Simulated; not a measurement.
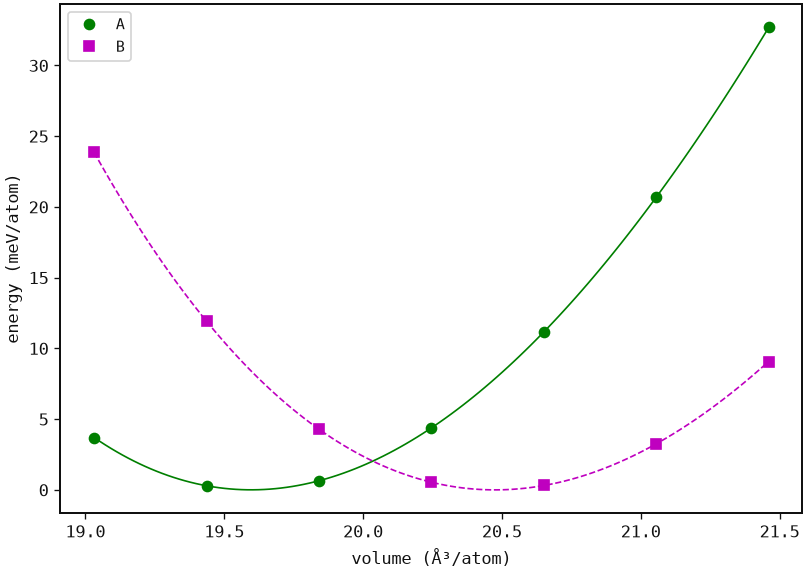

The figure compares two calculations of the energy against volume, each curve from its own zero. The first is for MgSe, space group Fm-3m (No. 225).

The cell holds 2 atoms.

Calculation: all-electron LAPW DFT, no spin polarisation; energies at scaled volumes of the given cell, shape and fractions fixed, counted from the fit's minimum, third-order Birch-Murnaghan fit. Level: r2SCAN.

k mesh 8×8×8; occupations Fermi–Dirac; smearing width 0.05 eV; potentials all electron LAPW, scalar relativistic; program settings basis error eV/atom 0.001.

In the second, the level changes from r2SCAN to LDA.

> Which of A and B is the second calculation, and what did the change do?

A. The equilibrium volume falls from 20.48 to 19.60 Å³/atom (−4.3 %) and the bulk modulus rises from 66.4 to 69.0 GPa (+3.9 %).

V0 and the bulk modulus come from third-order Birch–Murnaghan fits.

Wall times with 2 atoms in the input: LDA equation of state, 10 s; r2SCAN equation of state, 15 s. They ran on one thread of AMD EPYC 9R45 (Zen 5). This isn't a like-for-like benchmark. The hosts were shared with other jobs. The program was a development build.
